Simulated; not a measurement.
K₂Se

Input file:

```
crystal:
  lattice:
    - [0.07676, 3.87638, 3.87638]
    - [3.87638, 0.07676, 3.87638]
    - [3.87638, 3.87638, 0.07676]
  atoms:
    - { symbol: K, position: [0.25, 0.25, 0.25] }
    - { symbol: K, position: [0.75, 0.75, 0.75] }
    - { symbol: Se, position: [0.0, 0.0, 0.0] }
kpoints:
  mp_grid: { grid: [6, 6, 6] }
scf:
  occupations: { method: fermi_dirac, width: 0.03 }
hamiltonian:
  xc: lda
  pseudopotentials: { kind: paw }
output:
  forces: true
  stress: true
  eigenvalues: true
  efg: { contact_densities: true }
  write_density: true
  write_potential: true
  elf: true
  volumetric_format: npy
```

Run with:

```sh
dft run input.yaml --threads 1 --pin off --max-ram 4096MiB --backend cpu --events-out ev --progress --plain --runs-dir out
```

Below, planes, directions and counts refer to the conventional cell (a = 5.37 Å, b = 5.37 Å, c = 13.56 Å, α = 90.00°, β = 90.00°, γ = 120.00°).

Space group R-3m; changed on purpose from its base cell (equal xy, yz and zx shear strains of +2 %, PAW files).

Computed with DFT, LDA, PAW with the program's default frozen-core files, scalar-relativistic.

The density is the valence pseudo-density of a PAW calculation; it isn't the true density close to the nuclei.

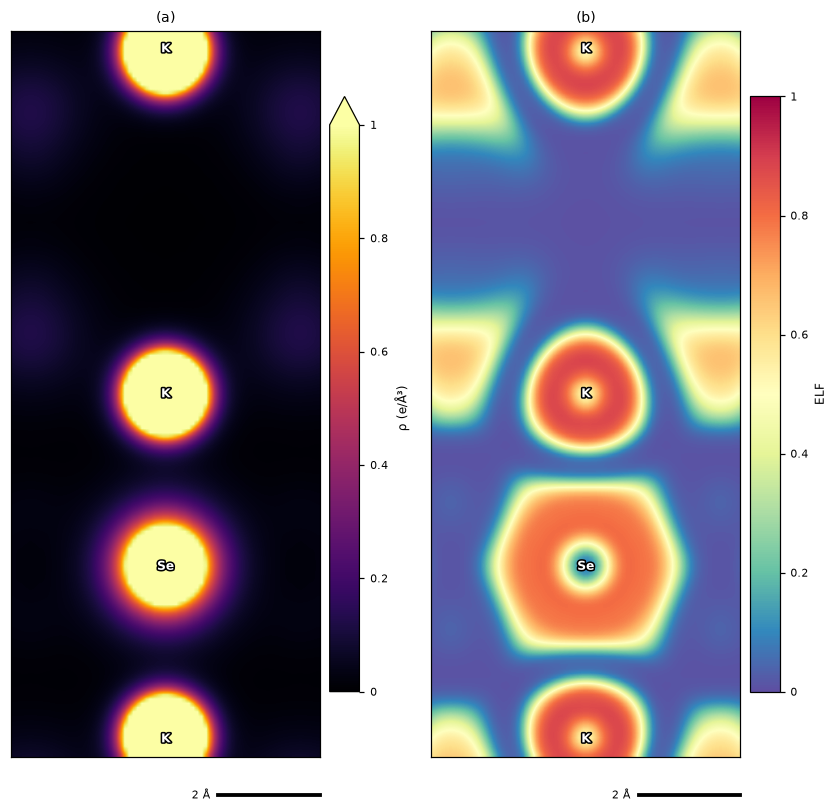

Figure 1. (a) valence pseudo-density; (b) ELF on the (100) plane of the conventional cell.

> Read the bonding off the picture.

The plane passes through K and Se nuclei. K–Se (3.39 Å): the density is about 0.09 e/Å³ at the midpoint, with its minimum of 0.08 e/Å³ about 1.5 Å from K; the ELF is about 0.20 at the midpoint and 0.05 at its lowest between the atoms: an ionic contact with no shared pair. Between the atoms the lowest density in this plane is 0.003 e/Å³. The features right at K lie inside the PAW spheres, where the map follows smoothed inner orbitals and isn't to be read closely.

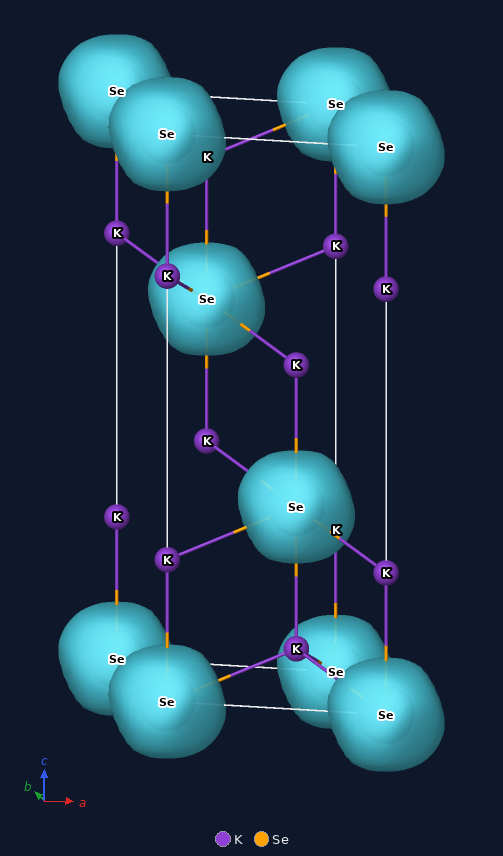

Figure 2. Isosurface of the ELF at 0.75 (cyan), seen slightly off an axis. Only the valence region is drawn (cores and ρ < 0.01 e/Å³ removed). Sticks mark near contacts.

> Where are the electrons localised?

The ELF exceeds this value in three regions wrapped around Se (the valence shell of each), counted in one cell of 9 atoms. Regions shared between cells count once. Along the contacts the grid gives the following. K–Se (3.30 Å): the ELF is about 0.20 at the midpoint and 0.05 at its lowest between the atoms: a closed-shell, largely ionic contact.

> Metal or insulator at this level of theory?

It is gapped, with a Kohn–Sham gap of 1.9 eV at the computed k-points, an upper bound to the gap of this method.

Timing: the run behind this (3 atoms in its input) took 7 s of wall time on one thread of Arm Neoverse V1, with a peak memory of 0.41 GiB. The host was shared, so the time is rough. The program was a development build.
